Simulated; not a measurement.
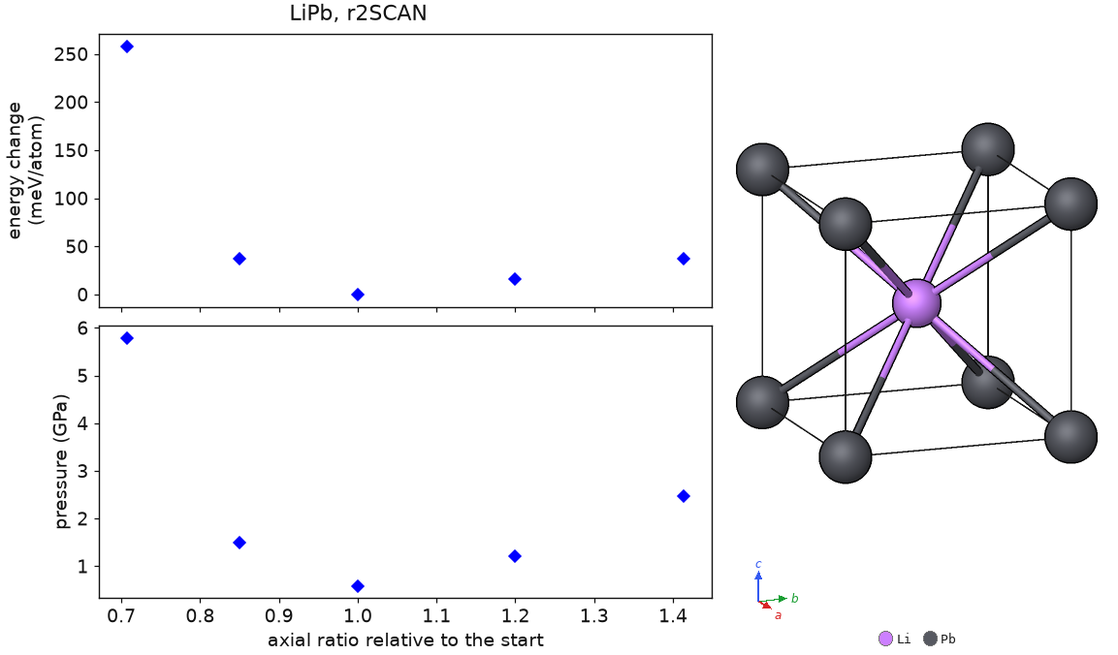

The figure shows the energy change and pressure against relative axial ratio for LiPb, space group Pm-3m (No. 221). The cell is drawn beside the plot.

Structure:
```yaml
crystal:
  lattice:
    - [3.52200, 0.00000, 0.00000]
    - [0.00000, 3.52200, 0.00000]
    - [0.00000, 0.00000, 3.52200]
  atoms:
    - { symbol: Li, position: [0.50000, 0.50000, 0.50000] }
    - { symbol: Pb, position: [0.00000, 0.00000, 0.00000] }
```

How it was computed, with an electronic-structure code: deformation of a crystal at fixed volume, lengths along the axis scaled against those across it, fractional coordinates fixed, by plane-wave density functional theory with PAW datasets, free energies less that of the undisturbed cell, pressure positive in compression; scalar-relativistic. Level: r2SCAN, no spin polarisation.

wave cutoff 500 eV; k mesh 16×16×16; occupations Gaussian; smearing width 0.15 eV; k shift (0, 0, 0) (mesh steps); start as given; path tetragonal; axis direction (0, 0, 1) (Cartesian unit vector).

Question: Where is the energy change lowest, and are there other minima?

Answer: The lowest computed point is at relative axial ratio 1.000 (0 meV/atom), and no other minimum shows among the points.

Question: Read off the course of the pressure.

Answer: It goes from 5.790 GPa at relative axial ratio 0.707 to 2.469 GPa at 1.414, not monotonically, with a low of 0.591 GPa at 1.000.

Caveats: reference crystal is not relaxed.

Cost: 5 of the runs behind this (r2SCAN single point; inputs of 2 atoms) needed 18 to 32 s of wall time each (median 30 s), on one thread of Arm Neoverse V1. Launch command: `dft run input.yaml --threads 1 --pin off --max-ram 2560MiB --backend cpu --events-out ev --progress --plain --runs-dir out`. The hosts were shared, and the program was a development build.
